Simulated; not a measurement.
Run report: NaHF2, single-point calculation

The run: single-point calculation of NaHF2 (4 atoms in the cell). Method and program: DFT, PBEsol, plane waves, PAW, no spin polarisation.

The structure derives from an entry of the Crystallography Open Database. Some settings of this run were made unusual or wrong on purpose. The geometry comes from this level: r2scan-rvv10.

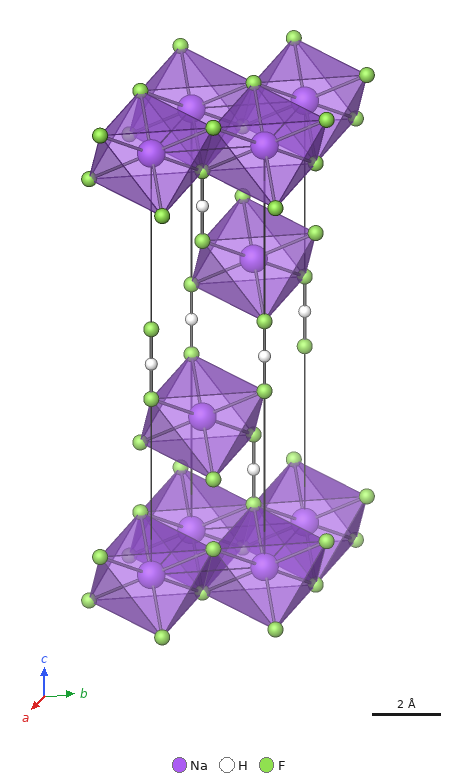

Fig. 1: The structure (polyhedral view of the cell 3 times as large as that of the calculation, set on its symmetry axes, seen at an oblique angle; polyhedra are completed across the faces of the cell).

**Input file**
```yaml
crystal:
  lattice:
    - [1.6977160689, 0.9801768294, 4.569238923]
    - [-1.6977160689, 0.9801768294, 4.569238923]
    - [0.0, -1.9603536588, 4.569238923]
  atoms:
    - { symbol: Na, position: [0.0, 0.0, 0.0] }
    - { symbol: H, position: [0.5, 0.5, 0.5] }
    - { symbol: F, position: [0.4172389339, 0.4172389339, 0.4172389339] }
    - { symbol: F, position: [0.5827610661, 0.5827610661, 0.5827610661] }
kpoints:
  mp_grid: { grid: [1, 1, 1] }
hamiltonian:
  xc: pbesol
scf:
  occupations: { method: fixed }
  n_extra_bands: 5
output:
  forces: true
  stress: true
  eigenvalues: true
```

Run as:
```bash
dft run input.yaml --threads 4 --pin off --max-ram 3686MiB --backend cpu --events-out ev --progress --plain --runs-dir out
```

**Output**
```
basis.fft_grid_basis auto: the FFT boxes are laid along the combinations [[1, 0, -1], [0, 1, -1], [0, 0, 1]] of the cell's own vectors, 3.395, 3.395 and 4.972 Å long. The dense box has 24×24×36 points. Along the cell's own vectors, as sized, it would have 36×36×36, 2.25 times as many. Of the 12 symmetry operations that the crystal satisfies within crystal.symmetry.tolerance (time reversal apart; of a slab, those that keep its plane) the dense box along the cell's own vectors carries 12, and the one as laid loses 8 of those. basis.fft_grid_basis: typed keeps the cell's own vectors: state it where this run's energies or levels are differenced outside the engine with another run's, or held beside a run that keeps those vectors.
scf.n_extra_bands = 5 over 12 filled bands (N_el = 24.0): the run solves 17 bands
Engine: dft, aarch64-unknown-linux-gnu
Pseudopotentials: kind: paw
Pseudopotential: Na, paw, valence charge 9, recommended cutoff 420 eV (normal), Na.paw
Pseudopotential: H, paw, valence charge 1, recommended cutoff 420 eV (normal), H.paw
Pseudopotential: F, paw, valence charge 7, recommended cutoff 420 eV (normal), F.paw
Functional definition: PBEsol
  exchange = pbesol_x
  correlation = pbesol_c
Crystal: 4 atoms, lattice volume = 45.621 Å³
Basis set: ecut = 420 eV, 897 PW (Γ), FFT grids on a1−a3, a2−a3, a3, exchange–correlation on 48×48×72 points (8 copies of the dense FFT grid, shifted against one another)
Bands: 17, of which v1, the nominal top of the filled ones, is band 12 counted from 1 (11 counted from 0)
Symmetry: 12 space group operations
Space group: R-3m (ITA 166), of the structure as read, at distance tolerance 3.6e-5 Å
k-points: 1
Non-local potential: Na, projectors of the file, l = 0: 3, l = 1: 2, l = 2: 1
Non-local potential: H, projectors of the file, l = 0: 2, l = 1: 1
Non-local potential: F, projectors of the file, l = 0: 2, l = 1: 2, l = 2: 1
PAW form: soft (Blöchl's): semilocal exchange-correlation on the pseudo side does not see the compensation charge
PAW frozen core: Na, regenerated for the run's functional, and the local potential with it (the file was generated under x = pbe(κ = 0.804, μ = 0.2195149727645171), c = pbe(β = 0.06672455060314922))
PAW frozen core: F, regenerated for the run's functional, and the local potential with it (the file was generated under x = pbe(κ = 0.804, μ = 0.2195149727645171), c = pbe(β = 0.06672455060314922))
PAW one-centre angular grid: Na, 110 points (default); XC on 64 Gauss nodes
PAW one-centre angular grid: H, 110 points (default); XC on 64 Gauss nodes
PAW one-centre angular grid: F, 110 points (default); XC on 64 Gauss nodes
Initial density: superposition of atomic densities (neutral atoms: chi_scale 0, normalization atom), corrected by the library's trained network
Initial wavefunctions: pseudopotential atomic-orbital guess
Functional: x = pbesol(κ = 0.804, μ = 0.12345679012345678), c = pbesol(β = 0.046)
SCF iter   1: F=—  HF=-3093.196754 eV  |F-HF|=—  |Δ(HF+E_count)|=         —  Δρ=2.96e-2  dr2=3.44e-1  ethr=1.77e-3  ⟨swp⟩=4.0  Hψ=80  notcnv=0  defer=2
preconditioner: auto → none  [insulator: Δε(μ)=7.109 eV  Ē_g=23.518 eV  n_scr=14 (ndim 8)  ℏωp=25.8 eV  f_vac=0.246  ε∞_Penn≈2.2]
SCF iter   2: F=—  HF=-3093.120049 eV  |F-HF|=—  |Δ(HF+E_count)|=   7.67e-2  Δρ=1.51e-2  dr2=3.76e-2  ethr=1.43e-3  ⟨swp⟩=2.0  Hψ=33  notcnv=0  defer=3
SCF iter   3: F=—  HF=-3093.118019 eV  |F-HF|=—  |Δ(HF+E_count)|=   2.03e-3  Δρ=4.74e-3  dr2=5.90e-3  ethr=1.57e-4  ⟨swp⟩=2.0  Hψ=23  notcnv=0  defer=3
SCF iter   4: F=—  HF=-3093.117216 eV  |F-HF|=—  |Δ(HF+E_count)|=   8.03e-4  Δρ=5.87e-4  dr2=7.39e-5  ethr=2.46e-5  ⟨swp⟩=2.0  Hψ=18  notcnv=0  defer=3
SCF iter   5: F=—  HF=-3093.117192 eV  |F-HF|=—  |Δ(HF+E_count)|=   2.42e-5  Δρ=9.87e-5  dr2=2.27e-6  ethr=3.08e-7  ⟨swp⟩=2.0  Hψ=29  notcnv=0  defer=3
SCF iter   6: F=-3093.117192 eV  HF=-3093.117192 eV  |F-HF|=3.45e-8  |Δ(HF+E_count)|=   6.80e-7  Δρ=1.67e-5  dr2=5.13e-8  ethr=4.17e-10  ⟨swp⟩=8.0  Hψ=97  notcnv=0
SCF 1 converged in 6 iterations: F = -3093.117192 eV  dr2 = 5.13e-8
  greatest PAW one-centre occupation: 0.999 electrons in one spin orbital (limit 2), on the Na atom at site 0 (counted from 0), in its partial waves of l = 0
SCF converged after 6 iterations
Free energy (F): -3093.117192 eV
Harris-Foulkes:  -3093.117192 eV  (|F-HF|=3.45e-8)
Internal energy: -3093.117192 eV  (E = F + TS)
E sigma→0 (E₀):  -3093.117192 eV
Fermi energy:    -0.644239 eV
--- Per-component energies (eV) ---
  E_band       = -315.554337
  E_kinetic    = 556.203372
  E_local      = -2653.390880  (includes V_loc(G=0)·N_el)
  E_nonlocal   = 267.110792
  E_hartree    = 977.109664
  E_xc         = -205.942245
  E_vxc        = -265.802305  (∫ρ·V_xc dr)
  E_paw        = -643.546007  (= ΣΔE_a)
  E_vpaw       = -173.890583  (= ΣTr[D̂ρ^β])
  E_aug_tail   = 0.003410  (compensation charges beyond the density's cutoff)
  E_ewald      = -1390.804878
  E_core_change = 0.139579  (= ΣΔE_core)
  E_smearing   = -0.000000  (= −TS)
  E_closure    = 0.000000  (closes the sum)
  Σ components = -3093.117192   (vs F -3093.117192, Δ=0.00e0)
--- Forces (eV/Å), atoms counted from 1 ---
  atom   1  Na     0.00000000     0.00000000     0.00000000
  atom   2  H      0.00000000     0.00000000     0.00000000
  atom   3  F     -0.00000000    -0.00000000    -0.78342524
  atom   4  F      0.00000000     0.00000000     0.78342524
  max |Σ_I F_I| component: 2.21e-24 eV/Å
--- Stress (GPa, compression-positive) ---
       23.288710      -0.000000       0.000000
        0.000000      23.288710       0.000000
        0.000000       0.000000       0.200041
  P = ⅓ Tr σ = 15.5925 GPa (155.925 kbar)
--- Band table (eV) ---
  k-point 0: bands = ["-47.8073", "-20.9746", "-20.3122", "-19.8512", "-19.8512", "-19.1405", "-5.7529", "-1.0001", "-1.0001", "-0.7214", "-0.7214", "-0.6442", "5.9574", "12.3269", "13.4850", "16.8511", "18.3108"]
```

**Outcome**

| quantity | value |
| --- | --- |
| outcome | converged |
| space group (tolerance 0.01 Å) | R-3m (166) |
| electrons treated | 24 |
| free energy | −3093.1172 eV |
| Fermi energy | −0.644 eV |
| gap on the k-point mesh | 6.60 eV |
| pressure | 15.59 GPa |
| largest force (length of the vector) | 0.783 eV/Å |
| hardware | 4 threads of Arm Neoverse N1, 54 GiB of memory available, shared host |
| wall time | 0.53 s (CPU time 0.98 s) |
| peak memory | 0.25 GiB |

Some settings of this run were drawn to be unusual or wrong. It converged; results that depend on the unusual settings are not reference values.
